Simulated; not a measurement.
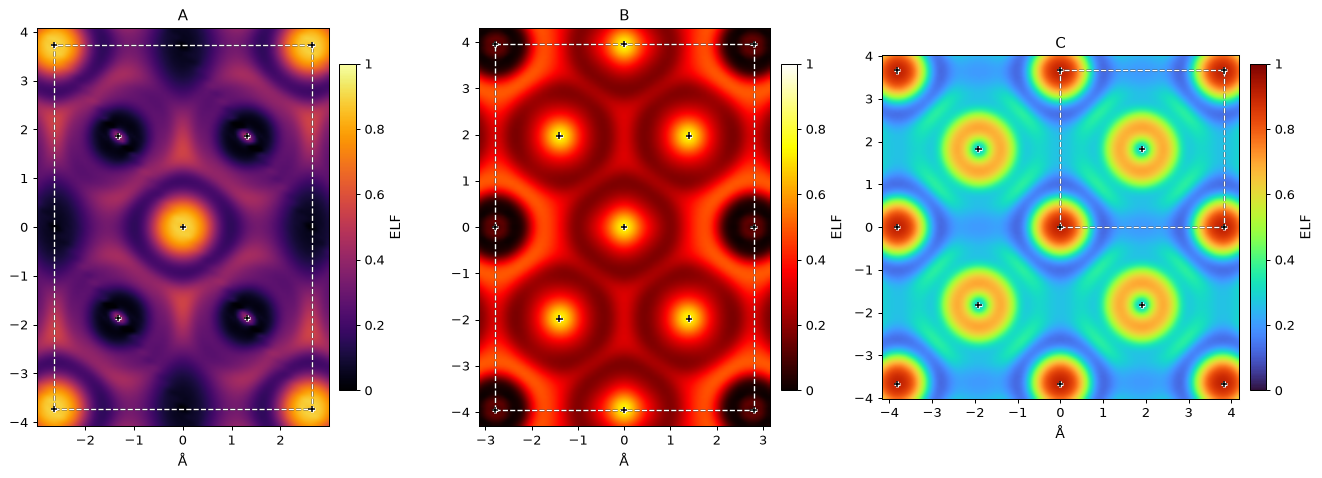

The electron localisation function of 3 systems, each on a plane through atoms (crosses mark nuclei in the plane).

Level of theory: DFT PBEsol, scalar-relativistic, plane waves, PAW.

System 1: AlNi3, the (110) plane of the conventional cell. Space group Fm-3m; a structure from a database of computed crystals, not necessarily the ambient phase; computed without spin polarisation.

System 2: MnIr, the (110) plane of the conventional cell. Space group P4/mmm; changed on purpose from its base cell (strain -0.050 along x and y, +0.050 along z, atoms carried along); computed pressure about −8 GPa in this cell; spin-polarised.

```cif
data_structure
_symmetry_space_group_name_H-M 'P 1'
_symmetry_Int_Tables_number 1
_cell_length_a 2.5896
_cell_length_b 2.5896
_cell_length_c 3.8251
_cell_angle_alpha 90.000
_cell_angle_beta 90.000
_cell_angle_gamma 90.000
_cell_volume 25.65
loop_
_atom_site_label
_atom_site_type_symbol
_atom_site_fract_x
_atom_site_fract_y
_atom_site_fract_z
_atom_site_occupancy
Mn1 Mn 0.50000 0.50000 0.50000 1
Ir1 Ir 0.00000 0.00000 0.00000 1
```

System 3: MnGa4, the (11̄0) plane of the conventional cell. Space group Im-3m; a structure from a database of computed crystals, not necessarily the ambient phase; changed on purpose from its base cell (volume × 0.88); computed pressure about 18 GPa in this cell; spin-polarised.

Match each panel to its system.

Answer. Panel A is system 3, MnGa4: the plane holds Mn and Ga. Mn–Ga (2.29 Å): the ELF is about 0.30 at the midpoint. Panel B is system 1, AlNi3: the plane holds Al and Ni. Al–Ni (2.42 Å): the ELF is about 0.40 at the midpoint. Panel C is system 2, MnIr: the plane holds Mn and Ir. Mn–Ir (2.65 Å): the ELF is about 0.35 at the midpoint.

Cost: 3 timed runs behind this (PBEsol single point; inputs of 2 to 5 atoms) took 5 to 38 s of wall time each, on one thread of AMD EPYC 7R43 (Zen 3) or Intel Xeon 6975P-C (Granite Rapids). Launch command: `dft run input.yaml --threads 1 --pin off --max-ram 2560MiB --backend cpu --events-out ev --progress --plain --runs-dir out`. The hosts were shared with other jobs. The program was a development build.
